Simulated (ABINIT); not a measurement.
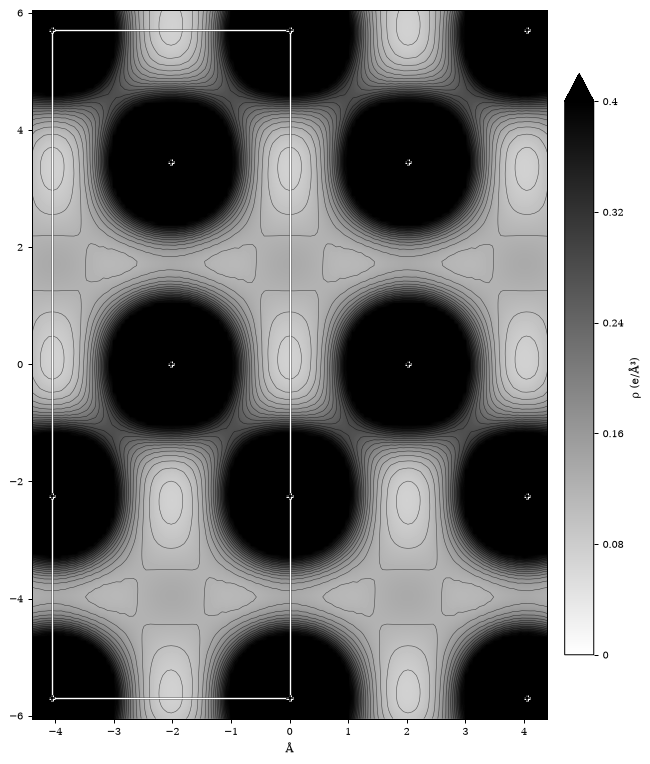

The valence charge density (pseudo) on a plane through atoms (crosses mark nuclei in the plane).

Level of theory: Kohn-Sham DFT of a periodic cell, LDA, JTH PAW LDA v2.0 (ABINIT 10.8.3).

Candidates:
A. Sb, a = 8.06 Å, b = 8.06 Å, c = 4.05 Å, α = 90.00°, β = 90.00°, γ = 90.00°. Space group I4/mcm; a cell that goes back to a database of computed crystals (as listed there, or changed since), not necessarily the ambient phase.
B. BN, a = 4.88 Å, b = 2.59 Å, c = 4.29 Å, α = 90.00°, β = 90.00°, γ = 90.00°. Space group Pnma; a cell that goes back to a database of computed crystals (as listed there, or changed since), not necessarily the ambient phase; computed pressure about −12 GPa in this cell.

### Which system is this?

Candidate A: Sb on the (110) plane of the conventional cell, which holds Sb. Sb–Sb (3.03 Å): ρ is about 0.28 e/Å³ halfway.

Cost: of two timed runs behind this (LDA band structure; inputs of 4 to 8 atoms), the shorter took 4.5 min of wall time and the longer 8.1 min, on one thread of AMD EPYC 7R43 (Zen 3) or Arm Neoverse V2. Launch command: `abinit run.abi > log 2>&1`. The hosts were shared with other jobs.
